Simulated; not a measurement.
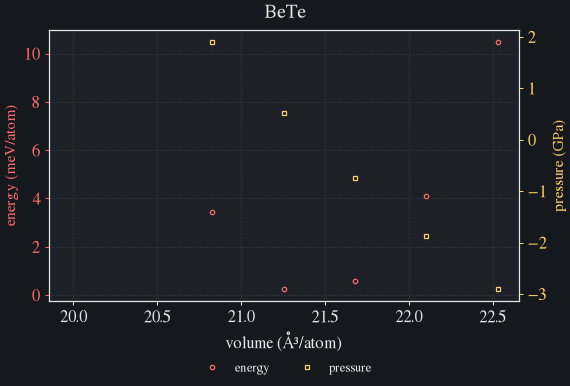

The plot gives the computed energy and pressure against volume for BeTe, space group F-43m (No. 216).

The given structure:
```xyz
2
Lattice="0.0000 2.7700 2.7700 2.7700 0.0000 2.7700 2.7700 2.7700 0.0000" Properties=species:S:1:pos:R:3 pbc="T T T"
Te    4.1550    4.1550    4.1550
Be    0.0000    0.0000    0.0000
```

Computed with an electronic-structure code: plane-wave DFT, no spin polarisation; energies at scaled volumes of the given cell, shape and fractions fixed, counted from the fit's minimum, third-order Birch-Murnaghan fit. Level: LDA.

- k mesh: 8×8×8
- occupations: Fermi–Dirac
- smearing width: 0.05 eV
- potentials: built-in PAW
- wave cutoff: 420 eV
- density cutoff: 1680 eV

The points at volume 19.98 Å³/atom and 20.40 Å³/atom are left out of the plot. What values does the calculation give there?

```json
{"volume (Å³/atom)": "19.98", "energy (meV/atom)": "21.72", "pressure (GPa)": "5.11"}
{"volume (Å³/atom)": "20.40", "energy (meV/atom)": "10.44", "pressure (GPa)": "3.42"}
```

Run time: a run of the LDA equation of state behind this (2 atoms in its input) took 8.3 s (wall time) on one thread of Intel Xeon at 2.3 GHz. The host was shared, and the program was a development build.
